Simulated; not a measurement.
Given this structure:

```
In Ga N
1.0
     6.10283    0.00000    0.00000
     0.00000    3.43700    0.00000
    -0.04484    0.00000    5.85022
In Ga N
2 2 4
Direct
  0.01834 0.00000 0.01076
  0.51834 0.50000 0.01076
  0.37596 0.00000 0.51085
  0.87596 0.50000 0.51085
  0.29369 0.00000 0.16796
  0.47868 0.50000 0.55203
  0.79369 0.50000 0.16796
  0.97868 0.00000 0.55203
```

**Characterise the structure given above.**

The material is InGaN2. The space group is Cm (No. 8); the lattice is base-centred monoclinic. The cell comprises 2 formula units: 2 In, 2 Ga, 4 N. The numbers of neighbours within bonding distance are In 4, Ga 4 and N 4.

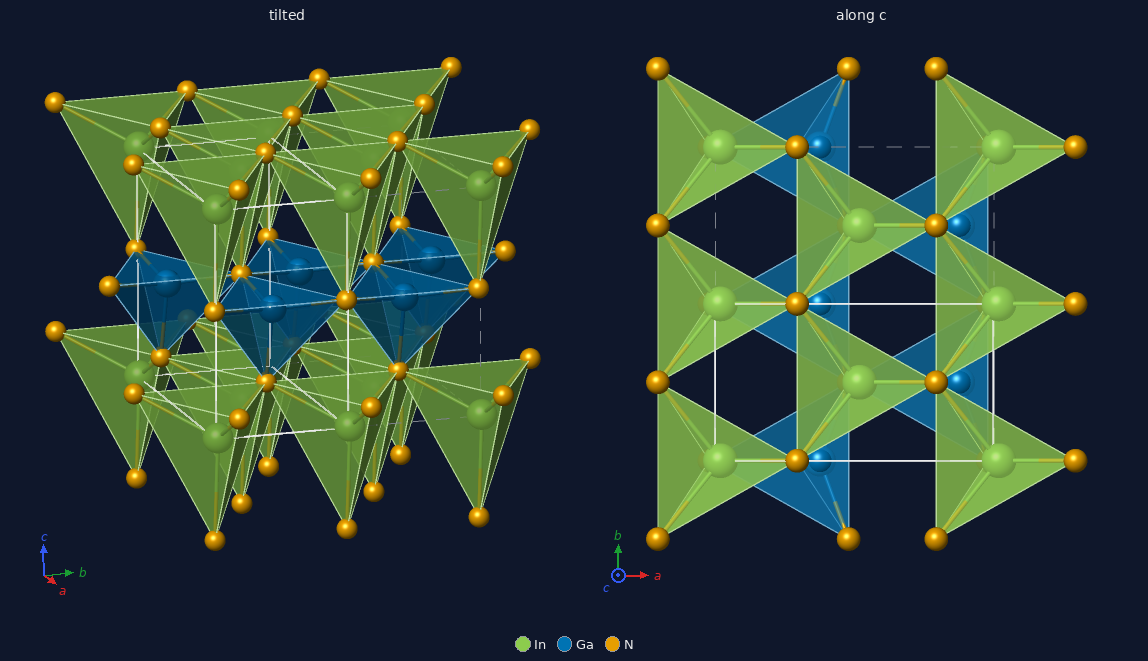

Crystal structure, polyhedral style, seen slightly off an axis and along the c axis. The drawing covers 1×2×1 cells, and the solid lines enclose one conventional unit cell. A few atoms beyond the faces are included.

The initial geometry was a structure listed in the Materials Project. The cell was then strained or its atoms displaced on purpose. It was set up as input for a calculation with the program.

The PBE single point behind this (4 atoms in its input) was stopped at its time limit after 95 s of wall time on one thread (processor not recorded). Command: `dft run input.yaml --threads 1 --pin off --max-ram 1331MiB --backend cpu --events-out ev --progress --plain --runs-dir out`. The program was a development build.
